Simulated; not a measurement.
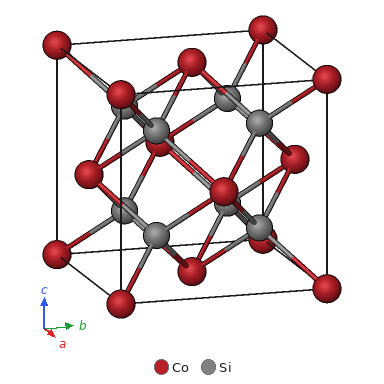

System: CoSi₂, space group Fm-3m (No. 225). The picture shows the conventional cell.

Starting cell:
```
Co Si
1.0
     0.00000    2.67800    2.67800
     2.67800    0.00000    2.67800
     2.67800    2.67800    0.00000
Co Si
1 2
Direct
  0.00000 0.00000 0.00000
  0.75000 0.75000 0.75000
  0.25000 0.25000 0.25000
```

Calculation: plane-wave DFT, collinear spins; energies at scaled volumes of the given cell, shape and fractions fixed, counted from the fit's minimum, third-order Birch-Murnaghan fit. Level: r2SCAN, collinear spin.

k mesh 9×9×9; occupations Fermi–Dirac; smearing width 0.05 eV; potentials built-in PAW; wave cutoff 500 eV; density cutoff 2000 eV.

Describe the result: the energy and pressure against volume. The volume takes the values 12.04, 12.29, 12.55, 12.80, 13.06, 13.32, 13.57 Å³/atom.

A third-order Birch–Murnaghan fit gives V0 = 12.52 Å³/atom, B0 = 196 GPa and B′ = 4.6. The energy is 12.11 meV/atom at volume 12.04 Å³/atom and 47.04 meV/atom at 13.57 Å³/atom; the lowest computed point is at volume 12.55 Å³/atom (0.05 meV/atom), in a single well. The pressure falls from 8.38 GPa at volume 12.04 Å³/atom to −13.23 GPa at 13.57 Å³/atom, and changes sign near 12.52 Å³/atom.

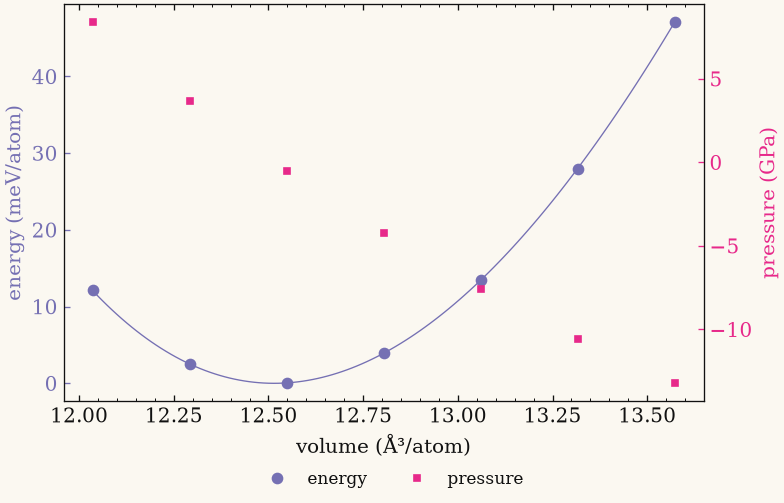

Note: state may lie high.

Timing: a run of the r2SCAN equation of state behind this (3 atoms in its input) needed 27 s (wall time) on 2 threads of Intel Xeon 6975P-C (Granite Rapids). The host was shared, and the program was a development build.
